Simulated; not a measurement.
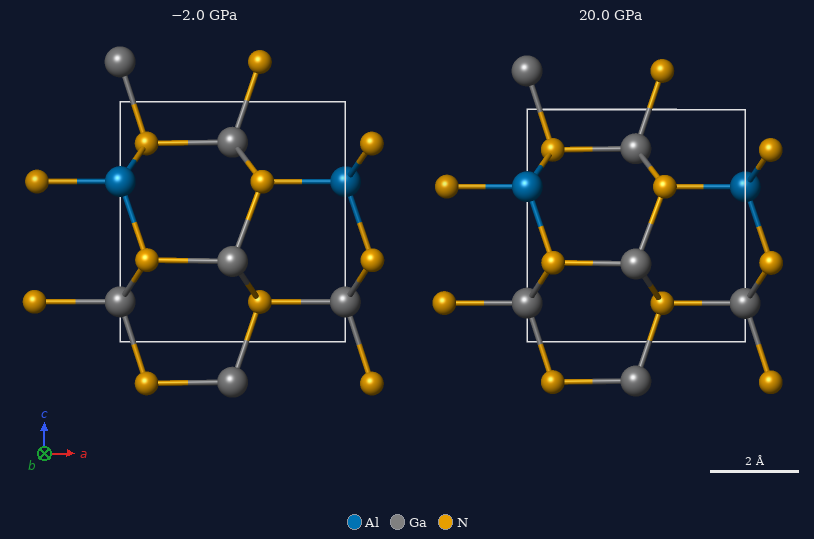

Solid AlGa3N4 (set up in Pm), relaxed (cell and atoms) at several target pressures. The picture shows the first and the last member. A ball-and-stick model of the cell of the calculation, seen along the b axis.

Computed with an electronic-structure code: DFT PBEsol, scalar-relativistic, plane waves, PAW. (plane-wave cutoff 420 eV; k-point mesh 6 × 8 × 6; occupations gaussian; smearing width 0.02 eV; no spin polarisation; cell and atoms relaxed; force threshold 0.008 eV/Å)

```tsv
pressure (GPa)	volume (Å³/atom)	a (Å)	b (Å)	c (Å)	band gap (eV)
−2.0	11.267	5.161	3.176	5.498	2.29
0.0	11.146	5.142	3.165	5.478	2.36
2.0	11.029	5.124	3.154	5.459	2.43
5.0	?	?	?	?	?
10.0	10.630	5.061	3.116	5.392	2.69
20.0	10.219	4.995	3.076	5.322	2.96
```

Fill in the missing row.

Answer. Murnaghan's form V = V₀(1 + B′P/B₀)^(−1/B′), with V₀ = 11.146 Å³ from the row at zero pressure, fits the other rows with B₀ = 189 GPa and B′ = 4.38 (largest miss 0.002 Å³). At 5.0 GPa it gives 11.146 × (1 + 4.38 × 5.0/189)^(−1/4.38) = 10.870 Å³ per atom. The calculation gives 10.872 Å³/atom (a = 5.099 Å, b = 3.139 Å, c = 5.433 Å). The estimate is 0.002 Å³/atom too low. For the gap a parabola through the rows 0.0, 2.0, 10.0 gives 2.53 eV, and the calculation 2.53 eV (semilocal gaps, lower than measured ones as a rule). From the first member to the last: Ga–N 1.965 → 1.902 Å, Al–N 1.911 → 1.848 Å, Ga–N 1.950 → 1.889 Å.

The whole series:

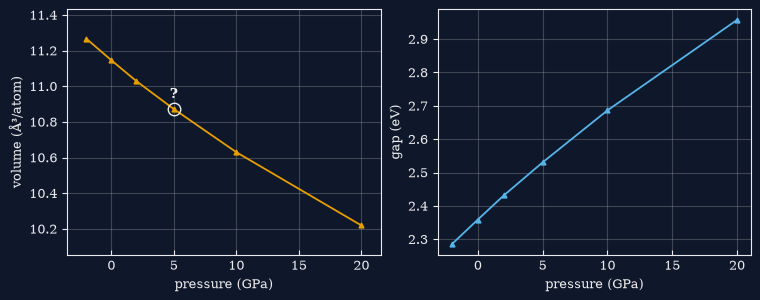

Whether another phase lies lower wasn't checked.

Cost: 6 of the runs behind this (inputs of 8 atoms) took 39 to 72 s of wall time each (median 48 s), on 2 threads of AMD EPYC 7R13 (Zen 3) or virtual AMD Turin (Zen 5). Among them: PBEsol cell relaxation, 52 s. Launch command: `dft run input.yaml --threads 2 --pin off --max-ram 5120MiB --backend cpu --events-out ev --progress --plain --runs-dir out`. The hosts were shared, and the program was a development build.
